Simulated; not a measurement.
TlI (4 atoms in the cell), run with an electronic-structure code.

```
crystal:
  lattice:
    - [2.3385854821, -6.5301423958, 0.0]
    - [2.3385854821, 6.5301423958, 0.0]
    - [0.0, 0.0, 5.2572379524]
  atoms:
    - { symbol: Tl, position: [0.6083875786, 0.3916124214, 0.25] }
    - { symbol: Tl, position: [0.3916124214, 0.6083875786, 0.75] }
    - { symbol: I, position: [0.8643878252, 0.1356121748, 0.25] }
    - { symbol: I, position: [0.1356121748, 0.8643878252, 0.75] }
basis:
  ecutwfc: 30
  ecutrho_ratio: 4
kpoints:
  mp_grid: { grid: [6, 6, 4] }
hamiltonian:
  xc: r2scan
scf:
  occupations: { method: gaussian, width: 0.05 }
  max_iter: 80
output:
  forces: true
  stress: true
```

Launched with:
```bash
dft run input.yaml --threads 4 --pin off --max-ram 7168MiB --backend cpu --events-out ev --progress --plain --runs-dir out
```

What does the convergence history look like?

Answer. It converged, after 9 iterations. The residual falls at every step. From the first spectrum the program read the system as a metal and chose the LDOS preconditioner. The input holds a fault (a cutoff far too low). The SCF closed all the same, which doesn't make the results meaningful for the real system.

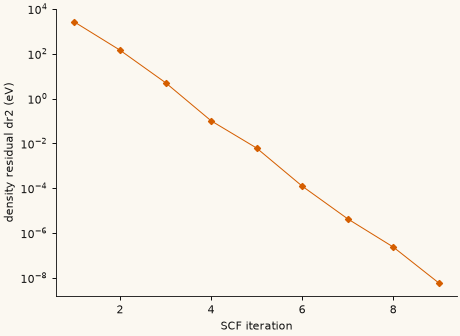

SCF iterations of a calculation: density residual dr2. The starting density is a sum of atomic densities corrected by a trained network.
